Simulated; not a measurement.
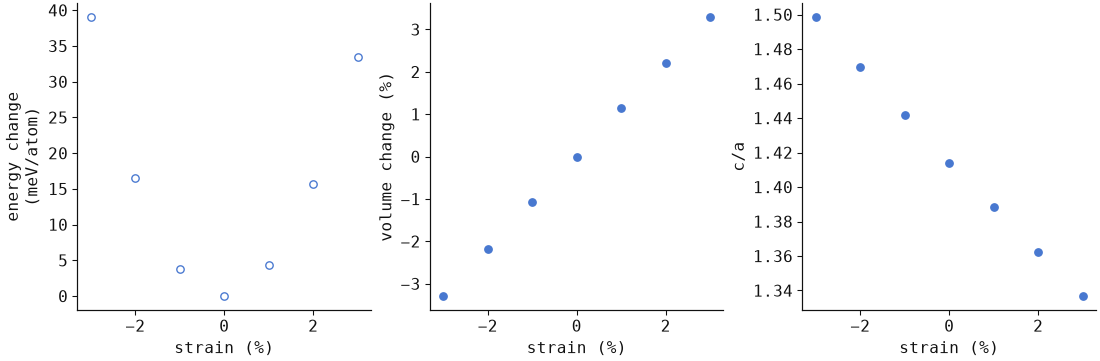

Plotted: energy change, volume change and c/a against strain for Rh, space group Fm-3m (No. 225).

Cell as given: a = 2.687 Å, b = 2.687 Å, c = 3.800 Å, α = 90.00°, β = 90.00°, γ = 90.00°; 2 atoms.

Computed with an electronic-structure code: energy, stress and cell of a relaxed crystal along a series of strains, atoms and what the cell freedom names relaxed within the symmetry; plane waves with PAW datasets, Γ-centred k mesh; energies extrapolated to zero smearing. Level: r2SCAN, no spin polarisation.

```tsv
setting	value
wave cutoff	500 eV
k mesh	20×20×14
occupations	Gaussian
smearing width	0.1 eV
strain kind	biaxial in the ab plane
cell freedom	length and tilt of c free
```

Does the undistorted structure sit at the bottom of the curve?

Answer. Yes: the energy rises on both sides of the starting structure, which is therefore a minimum along this path.

What does the volume change do across the range?

Answer. It rises from −3.29 % at strain −3 % to 3.29 % at 3 %.

What does the c/a do across the range?

Answer. It falls from 1.4985 at strain −3 % to 1.3368 at 3 %.

Limits of the calculation: given cell holds a small stress on this mesh.

Wall times with 2 atoms in the input: r2SCAN single point, 31 s on one thread of Arm Neoverse V1; r2SCAN cell relaxation (6 runs), 3.7 to 5.9 min each on one thread of AMD EPYC (Zen 3). The times give a sense of scale, and aren't a controlled comparison. The hosts were shared, and the program was a development build.
